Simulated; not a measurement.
## Single-point calculation, with input and output: WS2

- system: WS2 (6 atoms in the cell)
- method: DFT PBE, scalar-relativistic, plane waves, PAW, no spin polarisation

The structure derives from an entry of the Crystallography Open Database. It belongs to a series of runs on one base structure; here: atom 3 (S) moved +0.525 A towards its neighbour atom 3 (S) at 3.180 A. Figures and captions count atoms from 1; the log counts them from 0 in places.

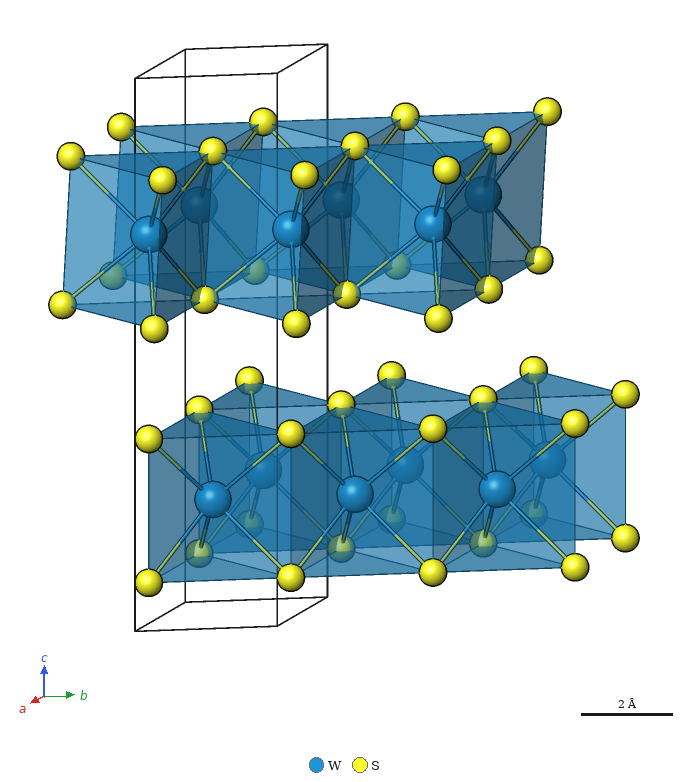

**Figure 1.** The input geometry (polyhedral view of the cell of the calculation, set on other vectors, repeated 2 × 3 × 1, seen slightly off an axis; polyhedra are completed across the faces of the cell). An atom can appear more than once, as a periodic image.

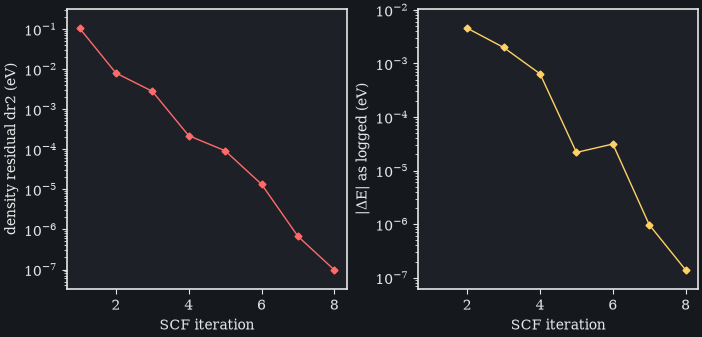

**Figure 2.** Convergence of the self-consistent field: density residual dr2 and size of the energy change against the SCF iteration. The residual falls at every step.

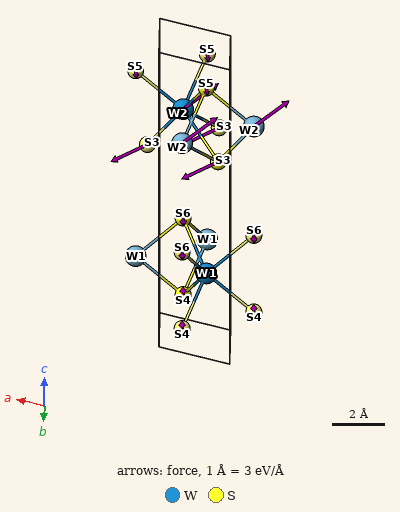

**Figure 3.** Forces on the atoms as pink arrows (ball-and-stick view of the cell of the calculation, seen at an oblique angle; neighbours outside the cell are drawn fainter; atoms are numbered from 1 in the order of the input); the smallest are left out. The largest act on W2 (5.15 eV/Å); S3 (4.78 eV/Å). The geometry is not a stationary point of this energy.

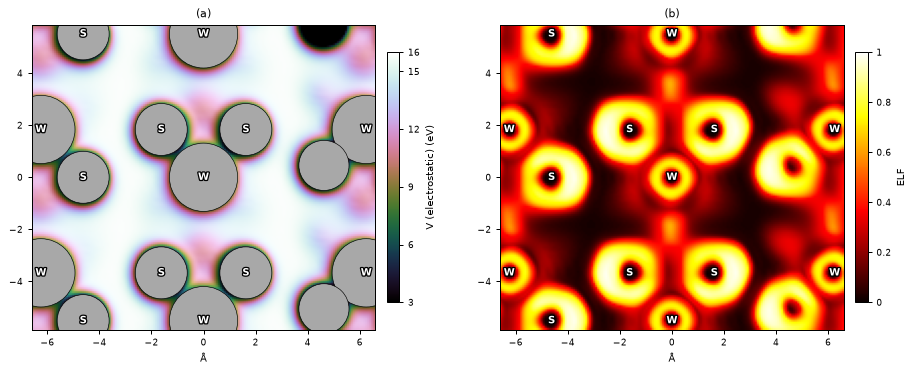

**Figure 4.** (a) electrostatic potential (local pseudopotential plus Hartree) felt by an electron; (b) ELF on the (110) plane of the conventional cell. Grey discs, where drawn, cover atomic cores. The section cuts through W and S sites. W–S (2.45 Å): the ELF is about 0.50 at the midpoint. The ELF has a maximum of about 0.55 in the space between the atoms. The strong features right at W lie inside the PAW spheres (semicore, d or f shells) and say nothing about bonding. Outside the cores the potential energy rises away from the atoms and is highest about 2.3 Å from the nearest atoms; outside the discs it spans about 13 eV, and its zero is arbitrary. The plotted fields are those of the smooth pseudo-waves, so they aren't physical inside the PAW spheres.

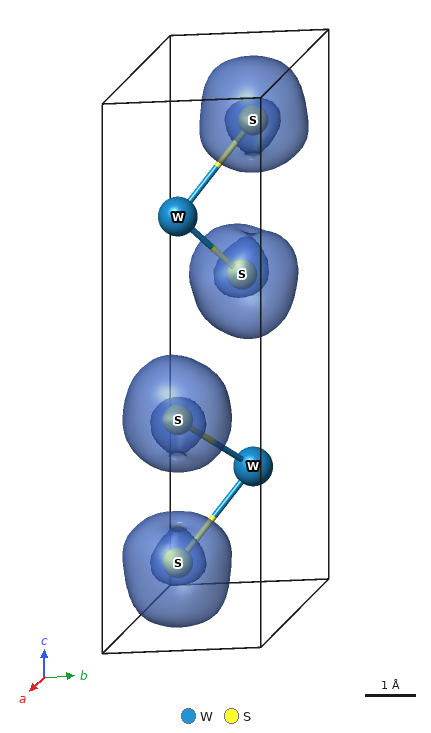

**Figure 5.** Isosurface of the ELF at 0.7 (blue), seen at an oblique angle. Only the valence region is drawn (cores and ρ < 0.01 e/Å³ removed). Sticks mark near contacts. The outline is the cell set on symmetry axes. Profiles from the grid: W–S (2.15 Å): the ELF is about 0.50 at the midpoint. W–S (2.45 Å): the ELF is about 0.50 at the midpoint.

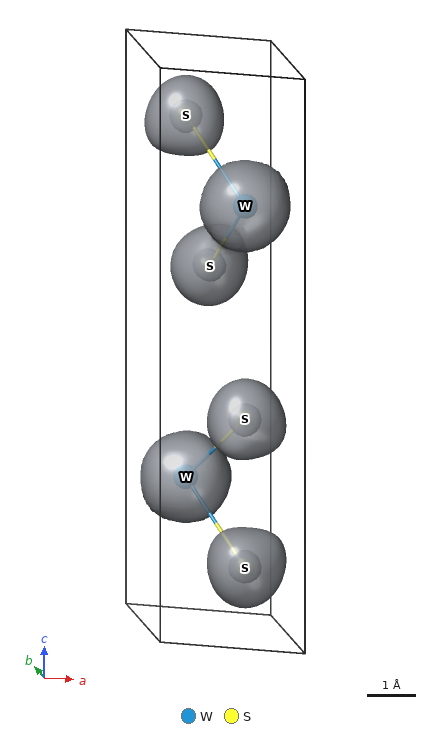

**Figure 6.** Isosurface of the valence charge density (pseudo) at 0.8 e/Å³ (grey), seen slightly off an axis. Sticks mark near contacts. The outline is the cell set on symmetry axes. At this value the density breaks into separate islands; it holds about 55 % of the electrons treated as valence (semicore included). It is pinched off along the W–S (2.45 Å) contacts. On the grid the lowest density along these lines, outside the cores, is 1 e/Å³ (W–S, 2.15 Å) and 0.58 e/Å³ (W–S, 2.45 Å).

These pictures come from the run below.

### The input
```yaml
crystal:
  lattice:
    - [3.1799996605, 0.0, 0.0]
    - [-1.5899998303, 2.75396049, 0.0]
    - [0.0, 0.0, 12.5]
  atoms:
    - { symbol: W, position: [0.3333333333, 0.6666666667, 0.25] }
    - { symbol: W, position: [0.6666666667, 0.3333333333, 0.75] }
    - { symbol: S, position: [0.1682389761, 0.5015723094, 0.62] }
    - { symbol: S, position: [0.6666666667, 0.3333333333, 0.12] }
    - { symbol: S, position: [0.3333333333, 0.6666666667, 0.88] }
    - { symbol: S, position: [0.6666666667, 0.3333333333, 0.38] }
basis:
  ecutwfc: 420
kpoints:
  mp_grid: { grid: [12, 12, 4] }
hamiltonian:
  xc: pbe
scf:
  occupations: { method: gaussian, width: 0.05 }
output:
  forces: true
  stress: true
  eigenvalues: true
  write_density: true
  write_potential: true
  elf: true
  volumetric_format: npy
```

Command:
```bash
dft run input.yaml --threads 2 --pin off --max-ram 5120MiB --backend cpu --events-out ev --progress --plain --runs-dir out
```

### Log
```
Engine: dft, x86_64-unknown-linux-gnu
Pseudopotentials: kind: paw
Pseudopotential: W, paw, valence charge 14, recommended cutoff 420 eV (normal), W.paw
Pseudopotential: S, paw, valence charge 6, recommended cutoff 420 eV (normal), S.paw
Functional definition: PBE
  parameter kappa = 0.804
  parameter beta = 0.06672455060314922
  exchange = pbe_x(kappa = kappa, mu = beta*pi^2/3)
  correlation = pbe_c(beta = beta)
Crystal: 6 atoms, lattice volume = 109.470 Å³
Basis set: ecut = 420 eV, 2129 PW (Γ), exchange–correlation on 48×48×180 points (8 copies of the dense FFT grid, shifted against one another)
Bands: 32, of which v1, the nominal top of the filled ones, is band 26 counted from 1 (25 counted from 0)
Symmetry: 1 space group operations
Space group: P1 (ITA 1), of the structure as read, at distance tolerance 4.8e-5 Å
k-points: 292 of 576 (time reversal used)
Non-local potential: W, projectors of the file, l = 0: 3, l = 1: 2, l = 2: 2, l = 3: 1
Non-local potential: S, projectors of the file, l = 0: 2, l = 1: 2, l = 2: 2
PAW form: soft (Blöchl's): semilocal exchange-correlation on the pseudo side does not see the compensation charge
PAW one-centre angular grid: W, 590 points (default); XC on 64 Gauss nodes
PAW one-centre angular grid: S, 110 points (default); XC on 64 Gauss nodes
Initial density: superposition of atomic densities (neutral atoms: chi_scale 0, normalization atom), corrected by the library's trained network
Initial wavefunctions: pseudopotential atomic-orbital guess
Functional: x = pbe(κ = 0.804, μ = 0.2195149727645171), c = pbe(β = 0.06672455060314922)
SCF iter   1: F=—  HF=-24381.515532 eV  |F-HF|=—  |Δ(HF+E_count)|=         —  Δρ=6.02e-3  dr2=1.05e-1  ethr=1.77e-3  ⟨swp⟩=6.2  Hψ=43090  notcnv=0
preconditioner: auto → Resta (q_TF=auto, 2.410 Å⁻¹)  ε∞=8.0  [insulator: Δε(μ)=0.473 eV  Ē_g=8.032 eV  σ=0.050 eV  W_gap=1.00  n_scr=26 (ndim 8)  ℏωp=21.3 eV  f_vac=0.013  D(μ)=0.00/eV (n_scr^D=0)  ε∞_Penn≈8.0]
SCF iter   2: F=—  HF=-24381.510970 eV  |F-HF|=—  |Δ(HF+E_count)|=   4.56e-3  Δρ=3.22e-3  dr2=7.98e-3  ethr=2.03e-4  ⟨swp⟩=2.0  Hψ=12538  notcnv=0  defer=319
SCF iter   3: F=—  HF=-24381.512957 eV  |F-HF|=—  |Δ(HF+E_count)|=   1.99e-3  Δρ=1.64e-3  dr2=2.79e-3  ethr=1.53e-5  ⟨swp⟩=2.3  Hψ=12996  notcnv=0  defer=319
SCF iter   4: F=—  HF=-24381.513598 eV  |F-HF|=—  |Δ(HF+E_count)|=   6.41e-4  Δρ=2.10e-4  dr2=2.18e-4  ethr=5.37e-6  ⟨swp⟩=2.2  Hψ=12570  notcnv=0  defer=319
SCF iter   5: F=—  HF=-24381.513576 eV  |F-HF|=—  |Δ(HF+E_count)|=   2.18e-5  Δρ=1.74e-4  dr2=9.18e-5  ethr=4.19e-7  ⟨swp⟩=2.0  Hψ=12482  notcnv=0  defer=319
SCF iter   6: F=—  HF=-24381.513608 eV  |F-HF|=—  |Δ(HF+E_count)|=   3.13e-5  Δρ=6.74e-5  dr2=1.34e-5  ethr=1.77e-7  ⟨swp⟩=2.0  Hψ=12961  notcnv=0  defer=400
SCF iter   7: F=—  HF=-24381.513607 eV  |F-HF|=—  |Δ(HF+E_count)|=   9.71e-7  Δρ=1.92e-5  dr2=6.72e-7  ethr=2.57e-8  ⟨swp⟩=2.0  Hψ=11969  notcnv=0  defer=405
SCF iter   8: F=-24381.513607 eV  HF=-24381.513607 eV  |F-HF|=3.30e-8  |Δ(HF+E_count)|=   1.39e-7  Δρ=6.89e-6  dr2=9.73e-8  ethr=1.92e-10  ⟨swp⟩=14.6  Hψ=73748  notcnv=0
SCF 1 converged in 8 iterations: F = -24381.513607 eV  dr2 = 9.73e-8
  greatest PAW one-centre occupation: 1.000 electrons in one spin orbital (limit 2), on the W atom at site 0 (counted from 0), in its partial waves of l = 0
SCF converged after 8 iterations
Free energy (F): -24381.513607 eV
Harris-Foulkes:  -24381.513607 eV  (|F-HF|=3.30e-8)
Internal energy: -24381.513607 eV  (E = F + TS)
E sigma→0 (E₀):  -24381.513607 eV
Fermi energy:    11.443406 eV
--- Per-component energies (eV) ---
  E_band       = -391.383490
  E_kinetic    = 1328.516306
  E_local      = -3476.279679  (includes V_loc(G=0)·N_el)
  E_nonlocal   = 115.226904
  E_hartree    = 1369.449339
  E_xc         = -922.514885
  E_vxc        = -827.698180  (∫ρ·V_xc dr)
  E_paw        = -19526.120665  (= ΣΔE_a)
  E_vpaw       = -270.056272  (= ΣTr[D̂ρ^β])
  E_aug_tail   = -0.000110  (compensation charges beyond the density's cutoff)
  E_ewald      = -3269.790818
  E_smearing   = -0.000000  (= −TS)
  E_closure    = 0.000000  (closes the sum)
  Σ components = -24381.513607   (vs F -24381.513607, Δ=0.00e0)
--- Forces (eV/Å), atoms counted from 1 ---
  atom   1  W     -0.01713981    -0.01692988     0.00627044
  atom   2  W     -3.00602967    -3.09409700     2.80634414
  atom   3  S      3.29964011     2.91078027    -1.86339114
  atom   4  S      0.00665180     0.00560927     1.05379470
  atom   5  S     -0.25948858     0.21848538    -0.93354401
  atom   6  S     -0.02364803    -0.02385022    -1.06939136
  max |Σ_I F_I| component: 8.28e-5 eV/Å
--- Stress (GPa, compression-positive) ---
        2.103635       0.647565      -8.164170
        0.647565      -1.562742      -6.087753
       -8.164170      -6.087754       0.308162
  P = ⅓ Tr σ = 0.2830 GPa (2.830 kbar)
--- Band table (eV; the first three rows and the last of 292) ---
  k-point 0: bands = ["-63.3661", "-63.2881", "-27.6488", "-27.6244", "-27.4560", "-27.4550", "-27.4231", "-27.3739", "-4.0721", "-3.8154", "-2.7386", "-2.2891", "3.8339", "4.8866", "7.1147", "8.0181", "8.1024", "8.1039", "8.1312", "8.5366", "9.2586", "9.2596", "9.6933", "9.9559", "10.5625", "11.1625", "11.7313", "12.8629", "13.4867", "13.4882", "13.4905", "13.5028"]
  k-point 1: bands = ["-63.3661", "-63.2881", "-27.6488", "-27.6244", "-27.4560", "-27.4550", "-27.4231", "-27.3739", "-4.0421", "-3.8633", "-2.6641", "-2.3491", "3.9559", "4.6799", "7.3206", "7.9955", "8.1030", "8.1041", "8.1875", "8.5334", "9.2158", "9.2595", "9.2683", "10.2576", "10.6210", "11.1215", "11.7304", "12.8664", "13.4844", "13.4885", "13.4906", "13.4992"]
  k-point 2: bands = ["-63.3661", "-63.2881", "-27.6487", "-27.6244", "-27.4560", "-27.4550", "-27.4231", "-27.3739", "-3.9687", "-3.9534", "-2.5073", "-2.4926", "4.2711", "4.2913", "7.5425", "7.9669", "8.1033", "8.1043", "8.3186", "8.5125", "8.8450", "9.2593", "9.2605", "10.3609", "10.7337", "11.0572", "11.7296", "12.8700", "13.4803", "13.4886", "13.4914", "13.4971"]
  k-point 291: bands = ["-63.3495", "-63.2714", "-27.7789", "-27.7526", "-27.5657", "-27.5627", "-27.5326", "-27.4761", "-1.8853", "-1.8174", "-1.6985", "-1.6306", "4.2426", "4.2796", "5.4206", "5.4672", "6.2328", "6.3987", "7.4526", "7.5460", "8.3288", "8.4247", "8.8633", "9.5255", "9.6790", "10.9380", "12.7359", "13.5464", "13.6179", "13.8956", "13.9888", "14.5301"]
```

### Key numbers

- outcome: converged
- space group (tolerance 0.01 Å): P1 (1)
- electrons treated: 52
- free energy: −24381.5136 eV
- Fermi energy: 11.443 eV
- gap on the k-point mesh: 0.57 eV
- pressure: 0.28 GPa
- largest force (length of the vector): 5.146 eV/Å
- hardware: 2 threads of Intel Xeon @ 2.50GHz (Skylake/Cascade Lake), 192 GiB of memory available, shared host
- wall time: 65 s (CPU time 2.1 min)
- peak memory: 0.97 GiB

### Notes

Spin–orbit coupling is left out, which matters for W.
